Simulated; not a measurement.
System: GeS, space group Cmcm (No. 63).

Input of the run:
```
crystal:
  lattice:
    - [1.9341189539, -5.5289978241, 0.0]
    - [1.9341189539, 5.5289978241, 0.0]
    - [0.0, 0.0, 3.86175071]
  atoms:
    - { symbol: Ge, position: [0.13830015, 0.86169985, 0.25] }
    - { symbol: Ge, position: [0.86169985, 0.13830015, 0.75] }
    - { symbol: S, position: [0.35090328, 0.64909672, 0.25] }
    - { symbol: S, position: [0.64909672, 0.35090328, 0.75] }
hamiltonian:
  xc: pbe
  pseudopotentials: { kind: paw }
kpoints:
  mp_grid: { grid: [6, 6, 6] }
scf:
  occupations: { method: fixed }
output:
  eigenvalues: true
dielectric:
  method: response
```

Launched with:
```bash
dft run input.yaml --threads 2 --pin off --max-ram 5632MiB --backend cpu --events-out ev --progress --plain --runs-dir out
```

Calculation: Born effective charges by linear response at the zone centre, in units of the proton charge, Cartesian axes of the given cell; plane-wave DFT, no spin polarisation. Level: PBE.

k mesh 6×6×6; occupations fixed; potentials built-in PAW; wave cutoff 420 eV; density cutoff 1680 eV; program settings xc grid level 2, xc grid task field_response.

Describe the result: the mean Born effective charge of each atom. The cases: Ge 1; Ge 2; S 1; S 2.

All are equal in size, 4.37 e, and the charges add up to 0.00 e. Ge 1, Ge 2, S 1 and S 2 are equally anisotropic; for Ge 1: its diagonal components run from 1.97 to 5.59 e. The Born charge xx, in e, is 5.555 for Ge 1, 5.555 for Ge 2, −5.555 for S 1 and −5.555 for S 2. The Born charge zz, in e, is 5.586 for Ge 1, 5.586 for Ge 2, −5.586 for S 1 and −5.586 for S 2.

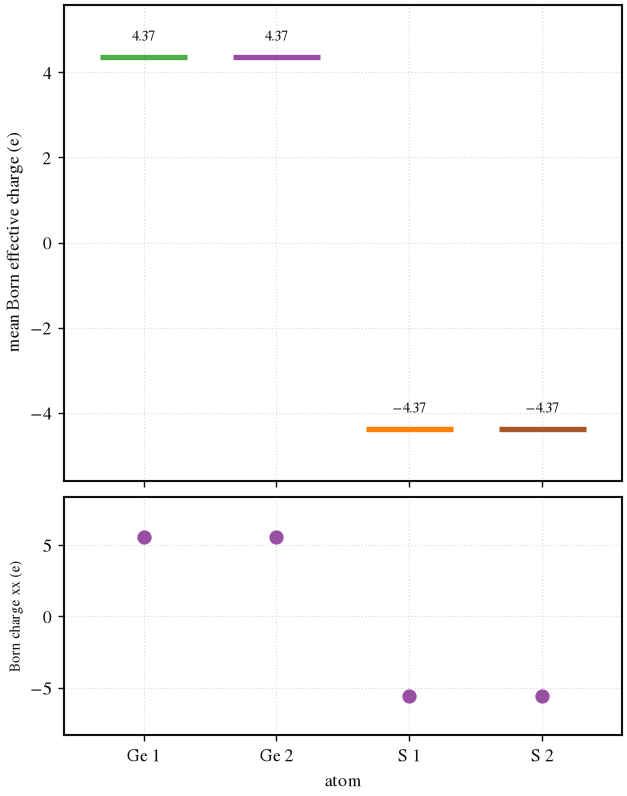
